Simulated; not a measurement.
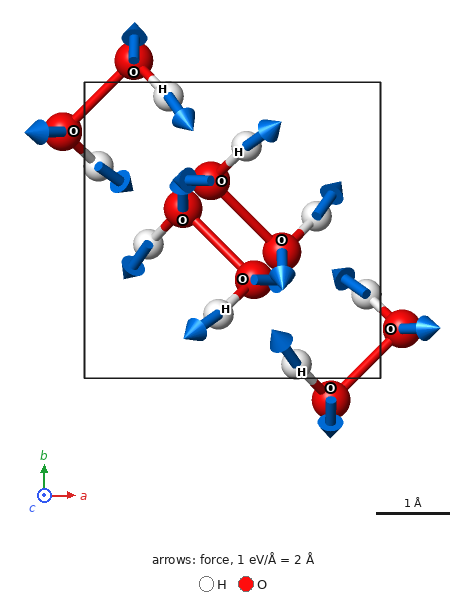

Starting geometry of a crystal of HO (set up in P4_12_12) with the computed forces as blue arrows. A ball-and-stick model of the cell of the calculation, seen along the c axis.

All numbers below come from DFT, PBE, plane-wave PAW, default files, scalar-relativistic. Set-up: plane-wave cutoff 420 eV; k-point mesh 8 × 8 × 4; occupations fermi dirac; smearing width 0.05 eV; no spin polarisation; atoms relaxed in a fixed cell; force threshold 0.02 eV/Å; at most 60 steps.

What follows when this structure is relaxed?

It isn't relaxed: the largest force vector, on H atoms, is 0.39 eV/Å. The final displacements have little in common with the starting forces (cosine between the two patterns 0.21). The largest moves, 0.13 Å, are those of H atoms. By element the largest moves are H 0.13 Å, O 0.12 Å. The cell stays as it was. Some distances before and after: H–O 0.989 → 1.006 Å, O–O 1.453 → 1.459 Å. The space group stays P4_12_12 (No. 92). Over 3 geometry steps the energy falls by 5.0 meV per atom. The largest force component goes from 0.26 to 0.016 eV/Å.

Cost: the run behind this (16 atoms in its input) took 67 s of wall time on one thread of Arm Neoverse V2. Launch command: `dft run input.yaml --threads 1 --pin off --max-ram 2560MiB --backend cpu --events-out ev --progress --plain --runs-dir out`. The host was shared with other jobs. The program was a development build.
